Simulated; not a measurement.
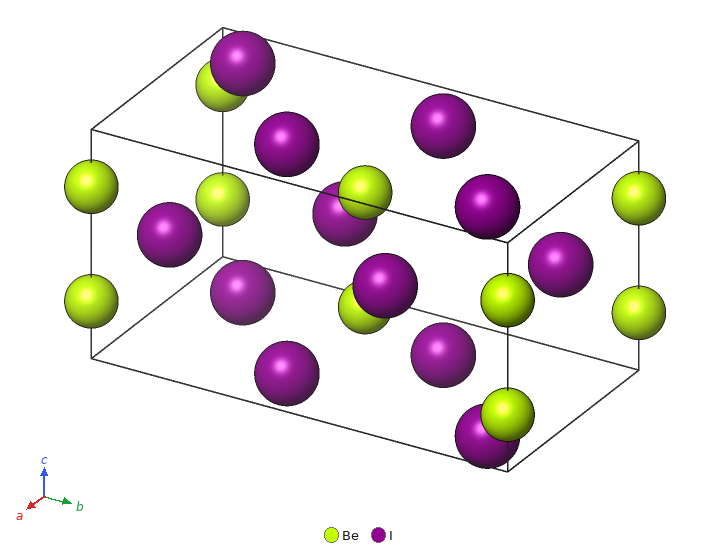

The figure gives a spheres-only picture of the atoms, viewed from a general direction. Atoms at the boundary of the conventional unit cell (the box) are drawn once for each face, edge or corner they touch. Cell: a = 6.025 Å, b = 11.316 Å, c = 6.035 Å, α = 90.00°, β = 90.00°, γ = 90.00°.

Caption:

- Its composition is BeI2.
- The space group is Ibam (No. 72); the lattice is body-centred orthorhombic.
- Counting shared atoms by their share gives 4 Be, 8 I, or 12 atoms.
- Each Be atom has four I in a distorted tetrahedral arrangement at about 2.4 Å around it. Each I atom has two Be in a bent arrangement at about 2.4 Å around it.

The structure was taken from a structure as deposited in the Crystallography Open Database. Earlier steps of the study may have refined or changed the cell and positions. It was the input of a calculation with the program.

The run behind this (6 atoms in its input) took 42 s of wall time on 2 threads (processor not recorded). The program was a development build.
